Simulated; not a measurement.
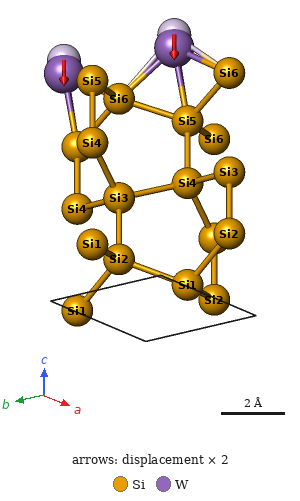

This is a constrained relaxation of a slab of composition Si6W (cut from the P6_3/mmc phase). The starting structure is drawn faded, the final one solid; red arrows show the displacements, magnified 2 times.

The picture is a ball-and-stick view of the cell of the calculation, outlined in the plane, without the vacuum, seen from a free direction.

Case: W over the place (0/6, 3/6) of the surface cell, its height relaxed. The slab is the (0 0 1) face of Si with W on it. 6 atoms are held fixed.

All numbers below come from DFT PBEsol, scalar-relativistic, plane waves, PAW.

Input
```yaml
crystal:
  lattice:
    - [3.8248883545, 0.0, 0.0]
    - [-1.9124441773, 3.3124504817, 0.0]
    - [0.0, 0.0, 26.1211317213]
  atoms:
    - { symbol: Si, position: [0.6666666667, 0.3333333333, 0.325407034] }
    - { symbol: Si, position: [0.3333333333, 0.6666666667, 0.3559122531] }
    - { symbol: Si, position: [0.3333333333, 0.6666666667, 0.44646421] }
    - { symbol: Si, position: [0.6666666667, 0.3333333333, 0.4756407863] }
    - { symbol: Si, position: [0.6666666667, 0.3333333333, 0.5672640819] }
    - { symbol: Si, position: [0.3333333333, 0.6666666667, 0.592936641] }
    - { symbol: W, position: [0.3333333333, 1.1666666667, 0.6679716747], spin: 4.0 }
basis:
  ecutwfc: 420
kpoints:
  mp_grid: { grid: [9, 9, 1] }
hamiltonian:
  xc: pbesol
scf:
  occupations: { method: gaussian, width: 0.05 }
output:
  forces: true
  eigenvalues: true
  populations: true
  write_density: true
  write_potential: true
  elf: true
  volumetric_format: npy
magnetization:
  spin_polarized: true
relax:
  adjacent_minimum: "off"
  f_tol: 0.02
  max_steps: 25
  constraints: [{ sites: [0, 1, 2, 3, 4, 5] }, { site: 6, fix: xy }]
efield:
  axis: 3
  dipole_correction: true
  ramp_width: 0.04
```

Run as
```bash
dft run input.yaml --threads 1 --pin off --max-ram 2560MiB --backend cpu --events-out ev --progress --plain --runs-dir out
```

Describe the change and its energy.

The largest move is that of W7, 0.49 Å along the normal (−c). Si stays in place. The cell doesn't change. Near-neighbour distances that change, for instance: Si5–W7 2.853 → 2.408 Å, Si6–W7 2.738 → 2.412 Å. Among the angles between lasting bonds that change: W7–Si6–W7 88.6° → 104.9°, Si6–W7–Si6 88.6° → 104.9°, Si5–Si6–W7 68.2° → 61.3°. The energy falls by 0.873 eV per cell of the calculation in 4 accepted moves (5 points after the start). Largest force component left free by the constraints: 1.6 eV/Å at the start, 0.0098 eV/Å at the end. 1 step only repeated the SCF at the same geometry. The program noted that the starting moments weren't kept.

Limits of the set-up: the periodic images lie only 3.8 Å apart, so the values are limited by the cell's size.

Cost: the PBEsol relaxation behind this (7 atoms in its input) took 6.9 min of wall time on one thread of Arm Neoverse V2, with a peak memory of 0.87 GiB. The host was shared, so the time is rough. The program was a development build.
